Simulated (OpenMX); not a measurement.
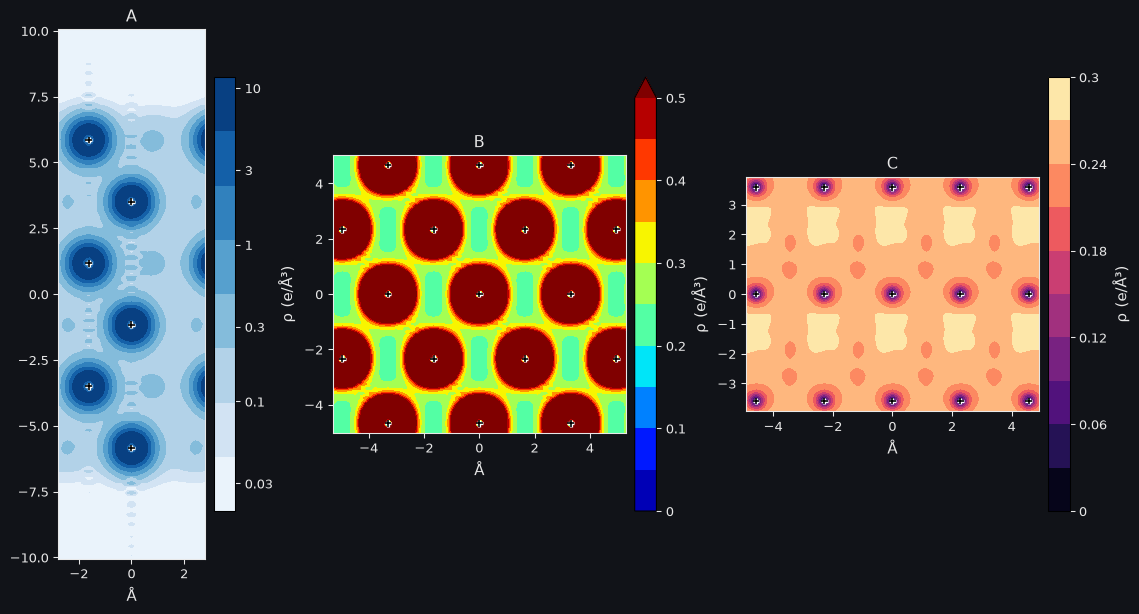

The valence pseudo-density of 3 systems, each on a plane through atoms (crosses mark nuclei in the plane).

Method: Kohn-Sham DFT of a periodic cell, PBE, OpenMX 2013 PBE set in OpenMX 3.8.5.

System 1: Be, the (010) plane of the conventional cell. Space group P-1; changed on purpose from its base cell (atom 1 moved by [0.0269, 0.0, 0.0422] A); not relaxed (largest force 0.4 eV/Å).

System 2: Ta, the (011̄) plane of the conventional cell. Space group Im-3m; computed pressure about 5 GPa in this cell.

System 3: AgPd (slab), the (110) plane of the calculation cell, a cut from vacuum to vacuum. 

```
CELL_PARAMETERS angstrom
2.81408 0.00000 0.00000
-1.40704 2.43707 0.00000
0.00000 0.00000 26.69748
ATOMIC_POSITIONS crystal
Ag 0.00000 0.00000 0.28093
Pd 0.66667 0.33333 0.36856
Ag 0.00000 0.00000 0.45619
Pd 0.66667 0.33333 0.54381
Ag 0.00000 0.00000 0.63144
Pd 0.66667 0.33333 0.71907
```

**Match each panel to its system.**

Panel A is system 3, AgPd: the plane holds Ag and Pd. Ag–Pd (2.85 Å): ρ at the midpoint is about 0.24 e/Å³. Panel B is system 2, Ta: the plane holds Ta. Ta–Ta (2.86 Å): the density is about 0.31 e/Å³ at the midpoint. Panel C is system 1, Be: the plane holds Be.

Wall-clock times: PBE band structure, 48 s; PBE single point (2 runs, 2 to 6 atoms), 28 s to 7.3 min each. They ran on one thread of various Arm Neoverse and Intel Xeon processors. Launch command of the longest: `openmx AgPd.dat -nt 1 > AgPd.std`. Each time covers all that its run computed. The hosts were shared, so the times are rough.
